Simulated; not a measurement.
**Two runs on Al3GaN4**

System: Al3GaN4 (Pm, 8 atoms in the cell).
Method of the first run: DFT r2SCAN, scalar-relativistic, plane waves, PAW, no spin polarisation.

The structure derives from a Materials Project entry. Text and figures count atoms from 1; the logs count them from 0 in places.

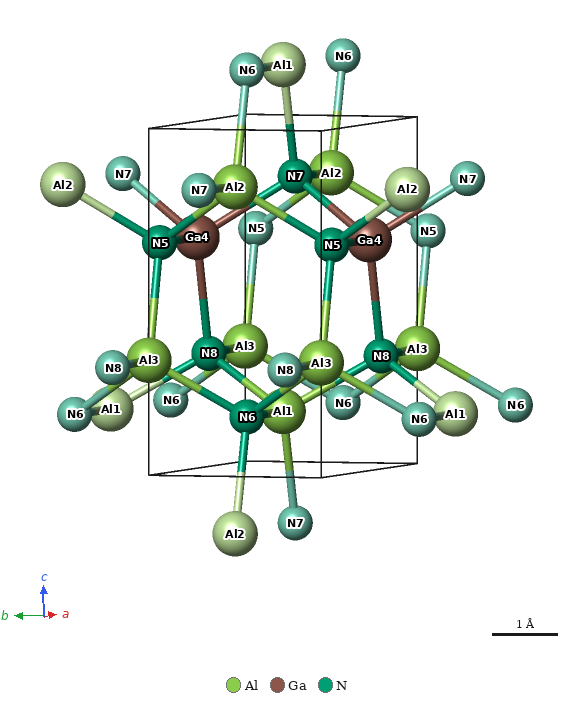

Figure 1. The structure (ball-and-stick view of the cell of the calculation, seen at an oblique angle; neighbours outside the cell are drawn fainter; atoms are numbered from 1 in the order of the input). An atom can appear more than once, as a periodic image.

Input file, the first run:
```yaml
crystal:
  lattice:
    - [5.0380821985, 0.0, 6.09633e-05]
    - [0.0, 2.8124539446, 0.0]
    - [-0.0032907418, 0.0, 5.4103929818]
  atoms:
    - { symbol: Al, position: [0.5002216625, 0.5, 0.1672550745] }
    - { symbol: Al, position: [0.0006683705, 0.5, 0.8349019374] }
    - { symbol: Al, position: [0.0010043255, 0.0, 0.3316444641] }
    - { symbol: Ga, position: [0.4994946875, 0.0, 0.666204464] }
    - { symbol: "N", position: [0.1107069781, 0.0, 0.6663170124] }
    - { symbol: "N", position: [0.12267559, 0.5, 0.1671322918] }
    - { symbol: "N", position: [0.6254135993, 0.5, 0.8406810063] }
    - { symbol: "N", position: [0.6234137866, 0.0, 0.3258647496] }
basis:
  ecutwfc: 500
kpoints:
  mp_grid: { grid: [6, 8, 4] }
hamiltonian:
  xc: r2scan
scf:
  occupations: { method: gaussian, width: 0.05 }
output:
  forces: true
  stress: true
  eigenvalues: true
```

Launched with:
```bash
dft run input.yaml --threads 2 --pin off --max-ram 5120MiB --backend cpu --events-out ev --progress --plain --runs-dir out
```

Hardware: 2 threads of AMD EPYC (Zen 5), 32 GiB of memory available, shared host.

Output, shortened to warnings, some set-up lines, iterations and results (the first run):
```
Basis set: ecut = 500 eV, 1951 PW (Γ), exchange–correlation on 160×96×160 points (64 copies of the dense FFT grid, shifted against one another)
Symmetry: 2 space group operations
k-points: 70 of 192 (time reversal used)
Initial density: superposition of atomic densities (neutral atoms: chi_scale 0, normalization atom), corrected by the library's trained network
[...]
SCF iter   1: F=—  HF=-6959.954916 eV  |F-HF|=—  |Δ(HF+E_count)|=         —  Δρ=8.59e-3  dr2=4.37e-2  dr2_τ=7.64e-1  ethr=1.77e-3  ⟨swp⟩=7.0  Hψ=10930  notcnv=0  defer=15
SCF iter   2: F=—  HF=-6960.240669 eV  |F-HF|=—  |Δ(HF+E_count)|=   2.86e-1  Δρ=4.65e-3  dr2=9.93e-3  dr2_τ=4.08e-4  ethr=1.04e-4  ⟨swp⟩=3.0  Hψ=4598  notcnv=0  defer=241
SCF iter   3: F=—  HF=-6960.239929 eV  |F-HF|=—  |Δ(HF+E_count)|=   7.41e-4  Δρ=2.62e-3  dr2=2.16e-3  dr2_τ=1.57e-4  ethr=2.36e-5  ⟨swp⟩=2.0  Hψ=3323  notcnv=0  defer=171
SCF iter   4: F=—  HF=-6960.239656 eV  |F-HF|=—  |Δ(HF+E_count)|=   2.72e-4  Δρ=4.27e-4  dr2=1.60e-4  dr2_τ=5.75e-5  ethr=5.15e-6  ⟨swp⟩=2.0  Hψ=2983  notcnv=0  defer=171
SCF iter   5: F=—  HF=-6960.239631 eV  |F-HF|=—  |Δ(HF+E_count)|=   2.52e-5  Δρ=9.83e-5  dr2=7.60e-6  dr2_τ=7.34e-7  ethr=3.81e-7  ⟨swp⟩=2.0  Hψ=3099  notcnv=0  defer=171
SCF iter   6: F=—  HF=-6960.239631 eV  |F-HF|=—  |Δ(HF+E_count)|=   2.86e-7  Δρ=4.15e-5  dr2=7.69e-7  dr2_τ=1.10e-7  ethr=1.81e-8  ⟨swp⟩=2.0  Hψ=3053  notcnv=0  defer=171
SCF iter   7: F=—  HF=-6960.239631 eV  |F-HF|=—  |Δ(HF+E_count)|=   1.98e-7  Δρ=1.88e-5  dr2=2.15e-7  dr2_τ=2.33e-8  ethr=2.38e-10  ⟨swp⟩=10.8  Hψ=9326  notcnv=0
SCF iter   8: F=-6960.239631 eV  HF=-6960.239631 eV  |F-HF|=1.19e-9  |Δ(HF+E_count)|=   3.47e-9  Δρ=3.93e-6  dr2=5.97e-9  dr2_τ=5.27e-10  ethr=2.38e-10  ⟨swp⟩=4.0  Hψ=6220  …
SCF 1 converged in 8 iterations: F = -6960.239631 eV  dr2 = 5.97e-9
SCF converged after 8 iterations
Free energy (F): -6960.239631 eV
Harris-Foulkes:  -6960.239631 eV  (|F-HF|=1.19e-9)
Internal energy: -6960.239631 eV  (E = F + TS)
E sigma→0 (E₀):  -6960.239631 eV
Fermi energy:    11.530092 eV
--- Per-component energies (eV) ---
  E_band       = 53.645049
  E_kinetic    = 749.880616
  E_local      = -3120.303251  (includes V_loc(G=0)·N_el)
  E_nonlocal   = 643.930393
  E_hartree    = 1393.582115
  E_xc         = -424.828277
  E_vxc        = -509.792530  (∫ρ·V_xc dr)
  E_paw        = -3946.878261  (= ΣΔE_a)
  E_vpaw       = -524.486289  (= ΣTr[D̂ρ^β])
  E_aug_tail   = 0.000034  (compensation charges beyond the density's cutoff)
  E_vtau       = 27.254553  (kinetic-family band-sum trace: ∫τ·v_τ [+ j·A + Jᵃ·Aᵃ] dr)
  E_ewald      = -2254.671349
  E_core_change = -0.951652  (= ΣΔE_core)
  E_smearing   = -0.000000  (= −TS)
  E_closure    = 0.000000  (closes the sum)
  Σ components = -6960.239631   (vs F -6960.239631, Δ=0.00e0)
--- Forces (eV/Å), atoms counted from 1 ---
  atom   1  Al    -0.99199726     0.00000000    -1.40062081
  atom   2  Al    -0.86514299    -0.00000000     1.47439674
  atom   3  Al    -0.90610418    -0.00000000     1.35519673
  atom   4  Ga    -1.04869611     0.00000000    -1.65874474
  atom   5  N      0.84368189     0.00000000    -1.62923722
  atom   6  N      0.90798411     0.00000000    -1.51240162
  atom   7  N      1.01573887    -0.00000000     1.74485865
  atom   8  N      1.04512635    -0.00000000     1.62658194
  max |Σ_I F_I| component: 5.91e-4 eV/Å
--- Stress (GPa, compression-positive) ---
        8.353107       0.000000       0.415936
        0.000000      66.428643      -0.000000
        0.415903      -0.000000      15.111337
  P = ⅓ Tr σ = 29.9644 GPa (299.644 kbar)
```

The second run used a changed input.

The two runs side by side:

```csv
quantity,the first run,the second run
outcome,converged,converged
free energy per atom (eV),−870.0300,−870.1829
gap on the mesh (eV),4.20,4.28
pressure (GPa),29.96,12.55
volume per atom (Å³),9.58,10.12
largest force (eV/Å),2.019,0.788
SCF iterations,8,8
irreducible k-points,70,70
plane waves at Γ,1951,2075
wall time (shared host),6.6 s,5.9 s
```

Which change of the input explains these differences?

The change (lines with − go, lines with + come):
```diff
-    - [0.0, 2.8124539446, 0.0]
+    - [0.0, 2.9687013859, 0.0]
```

With the same functional and potentials, the second run lies 152.9 meV per atom lower. The gap on the mesh goes from 4.20 to 4.28 eV. The pressure goes from 29.96 to 12.55 GPa. The largest force goes from 2.019 to 0.788 eV/Å. The volume per atom goes from 9.58 to 10.12 Å³. The number of SCF iterations is the same. The plane waves at Γ go from 1951 to 2075.

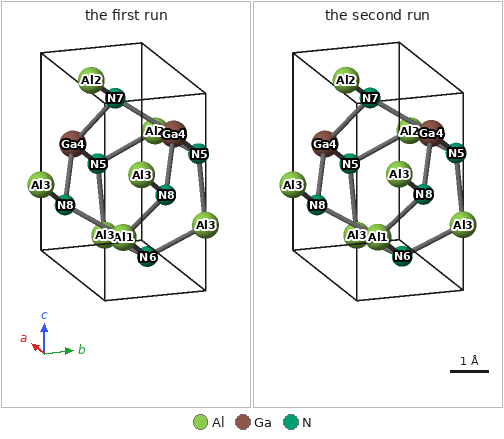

Figure 2. The two input geometries at one scale (ball-and-stick view of the cell of the calculation, seen at an oblique angle). The atoms keep their places relative to the cell (all moves are under 0.005 Å). The volume changes by +5.6 %, with a stays at 5.038 Å, b 2.812 → 2.969 Å (+5.6 %), c stays at 5.410 Å. Among the contacts that change: Al1–N8 1.760 → 1.823 Å, Al2–N5 1.766 → 1.828 Å, Al3–N6 1.774 → 1.836 Å, Ga4–N7 1.808 → 1.870 Å.

Output, shortened to warnings, some set-up lines, iterations and results (the second run):
```
Basis set: ecut = 500 eV, 2075 PW (Γ), exchange–correlation on 160×96×160 points (64 copies of the dense FFT grid, shifted against one another)
Symmetry: 2 space group operations
k-points: 70 of 192 (time reversal used)
Initial density: superposition of atomic densities (neutral atoms: chi_scale 0, normalization atom), corrected by the library's trained network
[...]
SCF iter   1: F=—  HF=-6961.200486 eV  |F-HF|=—  |Δ(HF+E_count)|=         —  Δρ=8.47e-3  dr2=4.34e-2  dr2_τ=6.50e-1  ethr=1.77e-3  ⟨swp⟩=6.8  Hψ=10759  notcnv=0  defer=16
SCF iter   2: F=—  HF=-6961.463796 eV  |F-HF|=—  |Δ(HF+E_count)|=   2.63e-1  Δρ=4.52e-3  dr2=9.33e-3  dr2_τ=4.03e-4  ethr=1.03e-4  ⟨swp⟩=3.0  Hψ=4610  notcnv=0  defer=235
SCF iter   3: F=—  HF=-6961.463143 eV  |F-HF|=—  |Δ(HF+E_count)|=   6.52e-4  Δρ=2.51e-3  dr2=2.03e-3  dr2_τ=1.30e-4  ethr=2.22e-5  ⟨swp⟩=2.0  Hψ=3304  notcnv=0  defer=165
SCF iter   4: F=—  HF=-6961.462957 eV  |F-HF|=—  |Δ(HF+E_count)|=   1.87e-4  Δρ=4.75e-4  dr2=2.57e-4  dr2_τ=6.99e-5  ethr=4.84e-6  ⟨swp⟩=2.0  Hψ=3009  notcnv=0  defer=165
SCF iter   5: F=—  HF=-6961.462892 eV  |F-HF|=—  |Δ(HF+E_count)|=   6.51e-5  Δρ=1.09e-4  dr2=9.48e-6  dr2_τ=7.42e-7  ethr=6.13e-7  ⟨swp⟩=2.0  Hψ=3150  notcnv=0  defer=165
SCF iter   6: F=—  HF=-6961.462887 eV  |F-HF|=—  |Δ(HF+E_count)|=   5.04e-6  Δρ=4.34e-5  dr2=1.23e-6  dr2_τ=1.57e-7  ethr=2.26e-8  ⟨swp⟩=2.0  Hψ=3191  notcnv=0  defer=165
SCF iter   7: F=—  HF=-6961.462887 eV  |F-HF|=—  |Δ(HF+E_count)|=   2.58e-8  Δρ=2.08e-5  dr2=3.03e-7  dr2_τ=2.51e-8  ethr=2.92e-9  ⟨swp⟩=2.0  Hψ=2899  notcnv=0  defer=165
SCF iter   8: F=-6961.462887 eV  HF=-6961.462887 eV  |F-HF|=1.01e-9  |Δ(HF+E_count)|=   9.70e-9  Δρ=3.09e-6  dr2=4.22e-9  dr2_τ=3.96e-10  ethr=2.38e-10  ⟨swp⟩=9.4  Hψ=8094  …
SCF 1 converged in 8 iterations: F = -6961.462887 eV  dr2 = 4.22e-9
SCF converged after 8 iterations
Free energy (F): -6961.462887 eV
Harris-Foulkes:  -6961.462887 eV  (|F-HF|=1.01e-9)
Internal energy: -6961.462887 eV  (E = F + TS)
E sigma→0 (E₀):  -6961.462887 eV
Fermi energy:    10.547230 eV
--- Per-component energies (eV) ---
  E_band       = 29.057328
  E_kinetic    = 738.732351
  E_local      = -3143.106253  (includes V_loc(G=0)·N_el)
  E_nonlocal   = 641.326866
  E_hartree    = 1397.046492
  E_xc         = -421.505803
  E_vxc        = -505.353599  (∫ρ·V_xc dr)
  E_paw        = -3945.769396  (= ΣΔE_a)
  E_vpaw       = -523.766541  (= ΣTr[D̂ρ^β])
  E_aug_tail   = 0.000031  (compensation charges beyond the density's cutoff)
  E_vtau       = 27.133282  (kinetic-family band-sum trace: ∫τ·v_τ [+ j·A + Jᵃ·Aᵃ] dr)
  E_ewald      = -2227.235522
  E_core_change = -0.951652  (= ΣΔE_core)
  E_smearing   = -0.000000  (= −TS)
  E_closure    = -0.000000  (closes the sum)
  Σ components = -6961.462887   (vs F -6961.462887, Δ=0.00e0)
--- Forces (eV/Å), atoms counted from 1 ---
  atom   1  Al    -0.37588949     0.00000000    -0.53660898
  atom   2  Al    -0.32796624    -0.00000000     0.56764601
  atom   3  Al    -0.34414867    -0.00000000     0.52235663
  atom   4  Ga    -0.39868184     0.00000000    -0.64060941
  atom   5  N      0.31778175     0.00000000    -0.64897281
  atom   6  N      0.34450498     0.00000000    -0.60302521
  atom   7  N      0.38284741    -0.00000000     0.68917843
  atom   8  N      0.40202542    -0.00000000     0.65005821
  max |Σ_I F_I| component: 4.73e-4 eV/Å
--- Stress (GPa, compression-positive) ---
        3.691753       0.000000       0.138651
        0.000000      27.716469      -0.000000
        0.138665      -0.000000       6.243923
  P = ⅓ Tr σ = 12.5507 GPa (125.507 kbar)
```
